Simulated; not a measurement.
Take the following structure.

```yaml
crystal:
  lattice:
    - [5.47009, 0.00000, 0.00000]
    - [0.00000, 5.47009, 0.00000]
    - [0.00000, 0.00000, 5.47009]
  atoms:
    - { symbol: Si, position: [0.75000, 0.25000, 0.75000] }
    - { symbol: Si, position: [0.50000, 0.00000, 0.50000] }
    - { symbol: Si, position: [0.75000, 0.75000, 0.25000] }
    - { symbol: Si, position: [0.50000, 0.50000, 0.00000] }
    - { symbol: Si, position: [0.25000, 0.25000, 0.25000] }
    - { symbol: Si, position: [0.00000, 0.00000, 0.00000] }
    - { symbol: Si, position: [0.25000, 0.75000, 0.75000] }
    - { symbol: Si, position: [0.00000, 0.50000, 0.50000] }
```

> Say what kind of structure these coordinates give.

The element is silicon. It is face-centred cubic, space group Fd-3m (No. 227). This arrangement goes by the name diamond. The cell holds eight atoms. Si is coordinated by four Si in a tetrahedral arrangement at 2.37 Å. The bonds build a three-dimensional framework.

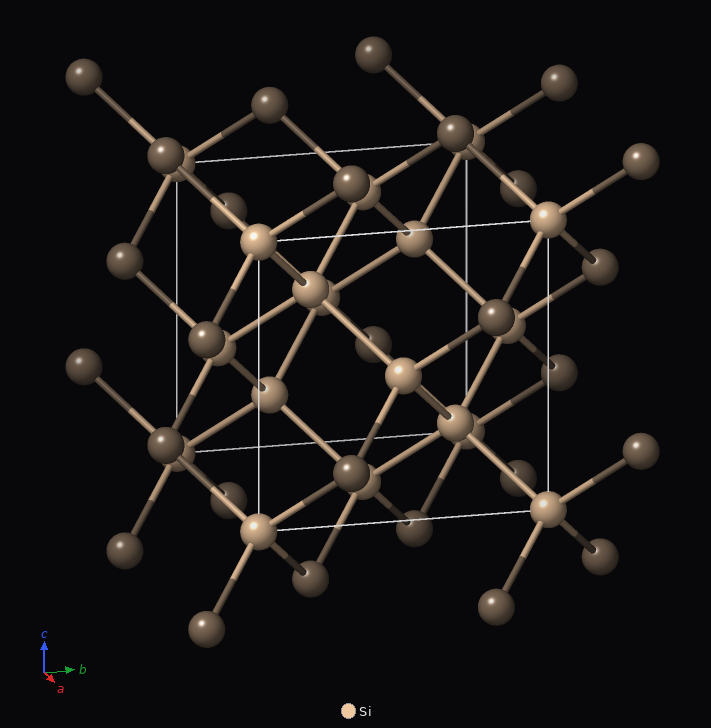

Ball-and-stick representation of a periodic structure, projected slightly off an axis. The parallelepiped is the conventional unit cell. Every bond is drawn to its end, so some atoms lie outside the box, in fainter colours. Colours: silicon light orange.

It goes back to a structure listed in the Materials Project. Earlier steps of the study may have refined or changed the cell and positions. It was run through an electronic-structure code as a DFT input.

A run of the PBE single point behind this (16 atoms in its input) took 0.76 s (wall time) on 4 threads of Arm Neoverse V2, with a peak memory of 0.59 GiB. The command was `dft run input.yaml --threads 4 --pin off --max-ram 8192MiB --backend cpu --events-out ev --progress --plain --runs-dir out`. The host was shared with other jobs. The program was a development build.
